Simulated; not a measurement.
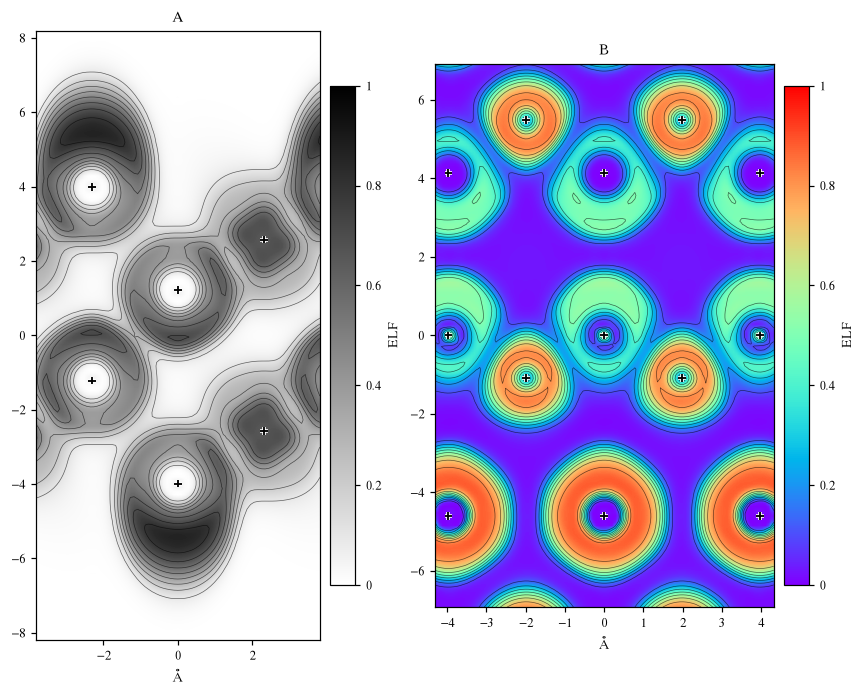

The ELF of 2 systems, each on a plane through atoms (crosses mark nuclei in the plane).

All numbers below come from DFT r2SCAN, scalar-relativistic, plane waves, PAW.

System 1: BiPbBrO2, the (100) plane of the conventional cell. Space group I4mm; a structure from a database of computed crystals, not necessarily the ambient phase.

System 2: Te2Pt (slab), the (110) plane of the calculation cell, a cut from vacuum to vacuum. 

```xyz
6
Lattice="4.0086 0.0000 0.0000 -2.0043 3.4715 0.0000 0.0000 0.0000 41.6312" Properties=species:S:1:pos:R:3 pbc="T T T"
Te    2.0043    1.1572   16.8269
Pt    0.0000    0.0000   18.2399
Te    0.0000    2.3144   19.5983
Te    2.0043    1.1572   22.0329
Pt    0.0000    0.0000   23.3913
Te    0.0000    2.3144   24.8043
```

**Match each panel to its system.**

Panel A is system 2, Te2Pt: the plane holds Te and Pt. Te–Pt (2.68 Å): the ELF is about 0.55 at the midpoint. Panel B is system 1, BiPbBrO2: the plane holds Bi, Pb, Br and O. Bi–O (2.27 Å): the ELF peaks at about 0.80 in the valence shell of O, 0.6 Å from its nucleus, and drops to about 0.20 between the two atoms (no shared electron pair shows on this line).

Of two timed runs behind this (inputs of 5 to 6 atoms), the shorter needed 25 s of wall time and the longer 2.1 min, on 2 threads of AMD EPYC 9R45 (Zen 5) or Intel Xeon 6975P-C (Granite Rapids). Of these: r2SCAN cell relaxation, 2.1 min. The hosts were shared, and the program was a development build.
